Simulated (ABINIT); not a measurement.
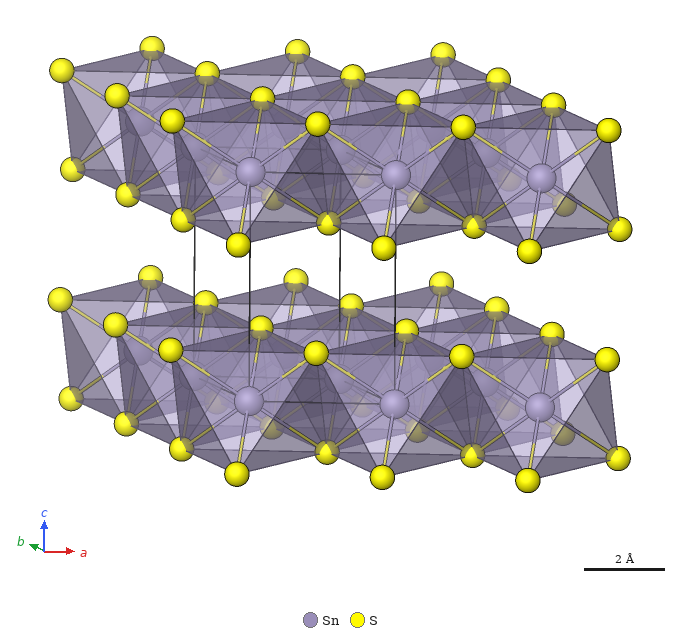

*The structure (polyhedral view of the cell of the calculation, repeated 2 × 2 × 1, seen slightly off an axis; polyhedra are completed across the faces of the cell).*

# SnS$_{2}$: dielectric calculation (part 1 of 3)

System: SnS$_{2}$ (3 atoms in the cell).
Method: Kohn-Sham DFT of a periodic cell, BLYP, SPMS NC PBE v1.0, no spin polarisation (ABINIT 10.8.3).

The structure derives from an entry of the Crystallography Open Database.

Input:
```
# Datasets
ndtset 3

# Pseudopotentials
pp_dirpath "./"
pseudos "50_Sn_14_2.5_3.0_pbe_n_v1.0.psp8, 16_S_6_1.8_1.9_pbe_n_v1.0.psp8"

# Structure
acell 3*1.0 Angstrom
rprim
     3.6778720000     0.0160470000     0.0225250000
    -1.8250390000     3.1103360000    -0.0316940000
     0.0363230000    -0.0380430000     5.8682090000
ntypat 2
znucl 50 16
natom 3
typat 1 2 2
chkprim 0
chksymtnons 0
tolsym 1.0e-6
xred
            0.0            0.0            0.0
            2/3            1/3            3/4
            1/3            2/3            1/4

# Plane-wave basis
ecut 18.0

# k points
ngkpt 6 6 4
nshiftk 1
shiftk 0.0 0.0 0.0

# Exchange and correlation
ixc -106131

# Bands and occupations
nband 13
occopt 1

# SCF cycle
nstep 80
diemac 6.0

# Output
prteig 0
prtebands 0
prtwf 0
prtden 0
prtpot 0

# Dataset 1: ground state
kptopt1 1
tolvrs1 1.0e-15
prtwf1 1

# Dataset 2: derivatives of the wave functions by k
iscf2 -3
rfelfd2 2
rfdir2 1 1 1
getwfk2 1
kptopt2 2
nqpt2 1
qpt2 0.0 0.0 0.0
tolwfr2 1.0e-18
prtwf2 1

# Dataset 3: response at q = 0 to electric field
rfelfd3 3
rfdir3 1 1 1
getwfk3 1
getddk3 2
kptopt3 2
nqpt3 1
qpt3 0.0 0.0 0.0
tolvrs3 1.0e-10
```

File mrgddb.in:
```
merged_DDB
SnS2
2
runo_DS1_DDB
runo_DS3_DDB
```

File anaddb.abi:
```
ddb_filepath "merged_DDB"
output_file "anaddb.abo"
outdata_prefix "ana"
asr 2
chneut 1
dipdip 1
dieflag 2
enunit 0
```

Hardware: 1 thread of Arm Neoverse V2, 24 GiB of memory available, shared host.

Run as:
```bash
abinit run.abi > log 2>&1
mrgddb < mrgddb.in > mrgddb.log 2>&1
anaddb anaddb.abi > anaddb.log 2>&1
```

What the program printed:
```
.Version 10.8.3 of ABINIT
 DATASET    1 : space group P-1 (#  2); Bravais aP (primitive triclinic)
================================================================================
 Values of the parameters that define the memory need for DATASET  1.
     intxc =       0    ionmov =       0      iscf =       7    lmnmax =       6
     lnmax =       6     mgfft =      45  mpssoang =       3    mqgrid =    3001
     natom =       3  nloc_mem =       1    nspden =       1   nspinor =       1
    nsppol =       1      nsym =       2    n1xccc =    2501    ntypat =       2
    occopt =       1   xclevel =       2
       mpw =        1680          nfft =       40500          nkpt =          76
================================================================================
================================================================================

 DATASET    2 : space group P-1 (#  2); Bravais aP (primitive triclinic)
================================================================================
 Values of the parameters that define the memory need for DATASET  2 (RF).
     intxc =       0      iscf =      -3    lmnmax =       6     lnmax =       6
     mgfft =      45  mpssoang =       3    mqgrid =    3001     natom =       3
  nloc_mem =       1    nspden =       1   nspinor =       1    nsppol =       1
      nsym =       2    n1xccc =    2501    ntypat =       2    occopt =       1
   xclevel =       2
      nfft =       40500          nkpt =          76
================================================================================
================================================================================

 DATASET    3 : space group P-1 (#  2); Bravais aP (primitive triclinic)
================================================================================
 Values of the parameters that define the memory need for DATASET  3 (RF).
     intxc =       0      iscf =       7    lmnmax =       6     lnmax =       6
     mgfft =      45  mpssoang =       3    mqgrid =    3001     natom =       3
  nloc_mem =       1    nspden =       1   nspinor =       1    nsppol =       1
      nsym =       2    n1xccc =    2501    ntypat =       2    occopt =       1
   xclevel =       2
      nfft =       40500          nkpt =          76
================================================================================
================================================================================

--------------------------------------------------------------------------------
------------- Echo of variables that govern the present computation ------------
--------------------------------------------------------------------------------
 -outvars: echo values of preprocessed input variables --------
            acell      1.8897261259E+00  1.8897261259E+00  1.8897261259E+00 Bohr
              amu      1.18710000E+02  3.20660000E+01
          chkprim           0
      chksymtnons           0
           diemac      6.00000000E+00
             ecut      1.80000000E+01 Hartree
           getddk1          0
           getddk2          0
           getddk3          2
           getwfk1          0
           getwfk2          1
           getwfk3          1
             iscf1          7
             iscf2         -3
             iscf3          7
                       outvar_i_n : Printing only first  50 k-points.
              ixc     -106131
           jdtset        1    2    3
                       outvar_i_n : Printing only first  50 k-points.
           kptopt1          1
           kptopt2          2
           kptopt3          2
         kptrlatt        6    0    0      0    6    0      0    0    4
          kptrlen      4.08903998E+01
            natom           3
            nband          13
           ndtset           3
            ngfft          30      30      45
             nkpt          76
             nqpt1          0
             nqpt2          1
             nqpt3          1
            nstep          80
             nsym           2
           ntypat           2
        optdriver1          0
        optdriver2          1
        optdriver3          1
           prtden           0
        prtebands           0
           prteig           0
            prtwf1          1
            prtwf2          1
            prtwf3          0
           rfelfd1          0
           rfelfd2          2
           rfelfd3          3
            rprim      3.6778720000E+00  1.6047000000E-02  2.2525000000E-02
                      -1.8250390000E+00  3.1103360000E+00 -3.1694000000E-02
                       3.6323000000E-02 -3.8043000000E-02  5.8682090000E+00
          spgroup           2
           tolsym      1.00000000E-06
           tolvrs1     1.00000000E-15
           tolvrs2     0.00000000E+00
           tolvrs3     1.00000000E-10
           tolwfr1     0.00000000E+00
           tolwfr2     1.00000000E-18
           tolwfr3     0.00000000E+00
            typat      1  2  2
                       outvars : Printing only first  50 k-points.
           xangst      0.0000000000E+00  0.0000000000E+00  0.0000000000E+00
                       1.8708105833E+00  1.0189444167E+00  4.4056087500E+00
                       1.8345416667E-02  2.0693955833E+00  1.4534312500E+00
            xcart      0.0000000000E+00  0.0000000000E+00  0.0000000000E+00
                       3.5353196359E+00  1.9255258850E+00  8.3253939554E+00
                       3.4667813166E-02  3.9105908987E+00  2.7465870053E+00
             xred      0.0000000000E+00  0.0000000000E+00  0.0000000000E+00
                       6.6666666667E-01  3.3333333333E-01  7.5000000000E-01
                       3.3333333333E-01  6.6666666667E-01  2.5000000000E-01
            znucl       50.00000   16.00000

================================================================================

 chkinp: Checking input parameters for consistency, jdtset=   1.

 chkinp: Checking input parameters for consistency, jdtset=   2.

 chkinp: Checking input parameters for consistency, jdtset=   3.

================================================================================
== DATASET  1 ==================================================================

--- !DatasetInfo
iteration_state: {dtset: 1, }
dimensions: {natom: 3, nkpt: 76, mband: 13, nsppol: 1, nspinor: 1, nspden: 1, mpw: 1680, }
cutoff_energies: {ecut:  18.0, pawecutdg:  -1.0, }
electrons: {nelect:   2.60000000E+01, charge:   0.00000000E+00, occopt:   1.00000000E+00, tsmear:   1.00000000E-02, }
meta: {optdriver: 0, ionmov: 0, optcell: 0, iscf: 7, paral_kgb: 0, }
...

 Real(R)+Recip(G) space primitive vectors, cartesian coordinates (Bohr,Bohr^-1):
 R(1)=  6.9501708  0.0303244  0.0425661  G(1)=  0.1435160  0.0842068 -0.0003424
 R(2)= -3.4488239  5.8776832 -0.0598930  G(2)= -0.0007472  0.1697079  0.0011048
 R(3)=  0.0686405 -0.0718909 11.0893079  G(3)= -0.0005549  0.0005934  0.0901842
 Unit cell volume ucvol=  4.5413132E+02 bohr^3
 Angles (23,13,12)=  9.10033701E+01  8.92960961E+01  1.20154626E+02 degrees

 getcut: wavevector=  0.0000  0.0000  0.0000  ngfft=  30  30  45
         ecut(hartree)=     18.000   => boxcut(ratio)=   2.07778

--- Pseudopotential description ------------------------------------------------
- pspini: atom type   1  psp file is ./50_Sn_14_2.5_3.0_pbe_n_v1.0.psp8
  50.00000  14.00000    220731                znucl, zion, pspdat
    8   11    2    4       600   0.00000      pspcod,pspxc,lmax,lloc,mmax,r2well
    5.99000000000000    6.50000000000000    0.00000000000000   rchrg,fchrg,qchrg
     nproj     2     2     2
     extension_switch     1

- pspini: atom type   2  psp file is ./16_S_6_1.8_1.9_pbe_n_v1.0.psp8
  16.00000   6.00000    211017                znucl, zion, pspdat
    8   11    2    4       600   0.00000      pspcod,pspxc,lmax,lloc,mmax,r2well
    5.99000000000000    6.00000000000000    0.00000000000000   rchrg,fchrg,qchrg
     nproj     2     2     2
     extension_switch     1

   1.33868787E+03                                ecore*ucvol(ha*bohr**3)
--------------------------------------------------------------------------------

================================================================================

--- !BeginCycle
iteration_state: {dtset: 1, }
solver: {iscf: 7, nstep: 80, nline: 4, wfoptalg: 0, }
tolerances: {tolvrs: 1.00E-15, }
...

     iter   Etot(hartree)      deltaE(h)  residm     vres2
 ETOT  1  -92.118016349217    -9.212E+01 4.067E-01 9.531E+01
 ETOT  2  -92.348446789905    -2.304E-01 8.163E-04 3.037E+01
 ETOT  3  -92.355237822856    -6.791E-03 1.201E-04 1.123E+00
 ETOT  4  -92.355407439424    -1.696E-04 4.027E-06 1.560E-02
 ETOT  5  -92.355410713954    -3.275E-06 2.737E-07 9.665E-04
 ETOT  6  -92.355410976402    -2.624E-07 1.465E-08 3.498E-05
 ETOT  7  -92.355410989044    -1.264E-08 1.018E-09 5.552E-07
 ETOT  8  -92.355410989307    -2.636E-10 1.039E-10 2.774E-08
 ETOT  9  -92.355410989321    -1.386E-11 8.143E-12 1.596E-09
 ETOT 10  -92.355410989323    -1.904E-12 7.048E-13 9.357E-11
 ETOT 11  -92.355410989322     1.052E-12 5.617E-14 5.111E-12
 ETOT 12  -92.355410989322    -2.558E-13 5.200E-15 6.885E-14
 ETOT 13  -92.355410989322     5.400E-13 4.254E-16 1.382E-14
 ETOT 14  -92.355410989323    -8.953E-13 3.576E-17 1.579E-16

 At SCF step   14       vres2   =  1.58E-16 < tolvrs=  1.00E-15 =>converged.

 Cartesian components of stress tensor (hartree/bohr^3)
  sigma(1 1)= -2.65130074E-04  sigma(3 2)= -2.98164105E-05
  sigma(2 2)= -3.48440492E-04  sigma(3 1)=  1.81075818E-05
  sigma(3 3)= -2.37475555E-04  sigma(2 1)=  1.25019483E-05

--- !ResultsGS
iteration_state: {dtset: 1, }
comment   : Summary of ground state results
lattice_vectors:
- [  6.9501708,   0.0303244,   0.0425661, ]
- [ -3.4488239,   5.8776832,  -0.0598930, ]
- [  0.0686405,  -0.0718909,  11.0893079, ]
lattice_lengths: [   6.95037,    6.81507,   11.08975, ]
lattice_angles: [ 91.003,  89.296, 120.155, ] # degrees, (23, 13, 12)
lattice_volume:   4.5413132E+02
convergence: {deltae: -8.953E-13, res2:  1.579E-16, residm:  3.576E-17, diffor: null, }
etotal    :  -9.23554110E+01
entropy   :   0.00000000E+00
fermie    :   1.69889256E-01
cartesian_stress_tensor: # hartree/bohr^3
- [ -2.65130074E-04,   1.25019483E-05,   1.81075818E-05, ]
- [  1.25019483E-05,  -3.48440492E-04,  -2.98164105E-05, ]
- [  1.81075818E-05,  -2.98164105E-05,  -2.37475555E-04, ]
pressure_GPa:   8.3462E+00
xred      :
- [  0.0000E+00,   0.0000E+00,   0.0000E+00, Sn]
- [  6.6667E-01,   3.3333E-01,   7.5000E-01,  S]
- [  3.3333E-01,   6.6667E-01,   2.5000E-01,  S]
cartesian_forces: # hartree/bohr
- [ -0.00000000E+00,  -0.00000000E+00,  -0.00000000E+00, ]
- [  1.49073439E-03,  -2.44981106E-03,  -1.02351470E-02, ]
- [ -1.49073439E-03,   2.44981106E-03,   1.02351470E-02, ]
force_length_stats: {min:   0.00000000E+00, max:   1.06293037E-02, mean:   7.08620248E-03, }
...

 Integrated electronic density in atomic spheres:
 ------------------------------------------------
 Atom  Sphere_radius  Integrated_density
    1        2.00000         10.40106090
    2        2.00000          3.90658354
    3        2.00000          3.90658354
================================================================================

 ----iterations are completed or convergence reached----
```
